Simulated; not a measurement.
Cell and atoms:

```cif
data_structure
_symmetry_space_group_name_H-M 'P 1'
_symmetry_Int_Tables_number 1
_cell_length_a 2.8390
_cell_length_b 2.8390
_cell_length_c 2.8390
_cell_angle_alpha 90.000
_cell_angle_beta 90.000
_cell_angle_gamma 90.000
_cell_volume 22.88
loop_
_atom_site_label
_atom_site_type_symbol
_atom_site_fract_x
_atom_site_fract_y
_atom_site_fract_z
_atom_site_occupancy
Fe1 Fe 0.00000 0.00000 0.00000 1
Co1 Co 0.50000 0.50000 0.50000 1
```

Question: Characterise the structure given above.

Answer: It has the composition FeCo. The structure has Pm-3m (No. 221) symmetry and a primitive cubic lattice. The prototype is caesium chloride (CsCl, B2) type. One cell contains 1 Fe, 1 Co, 2 atoms in all. Fe is surrounded by eight Co in a cubic arrangement at 2.46 Å. Around each Co lie eight Fe in a cubic arrangement at 2.46 Å. Some metal-metal contacts may not be counted. The bonds build a three-dimensional framework.

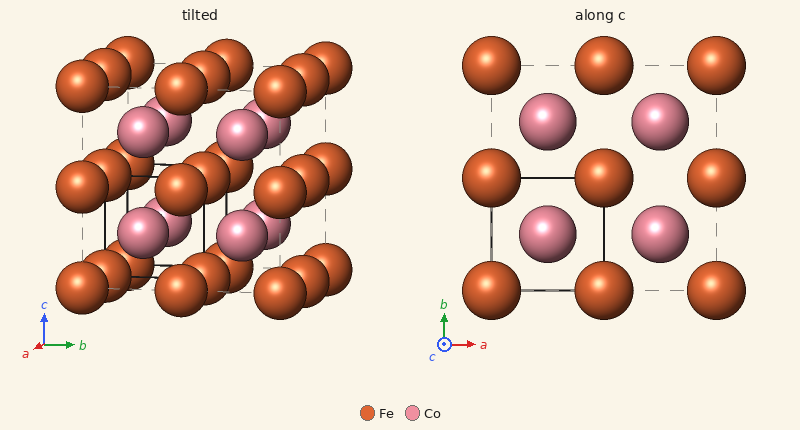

An orthographic spheres-only view of the structure, slightly off an axis and along the c axis. The conventional unit cell (solid box) is repeated to 2×2×2 cells.

It goes back to a structure listed in the Materials Project. Earlier steps of the study may have refined or changed the cell and positions. The program was used for an electronic-structure calculation on it.

At this level of theory the cell isn't at rest (stretched, at -7 GPa), so its distances can differ from those at equilibrium, the more so the softer the solid.

The PBEsol single point behind this (2 atoms in its input) took 1.7 s of wall time on one thread of Intel Xeon Platinum 8488C (Sapphire Rapids), with a peak memory of 0.35 GiB. Command: `dft run input.yaml --threads 1 --pin off --max-ram 2560MiB --backend cpu --events-out ev --progress --plain --runs-dir out`. The host was shared, and the program was a development build.
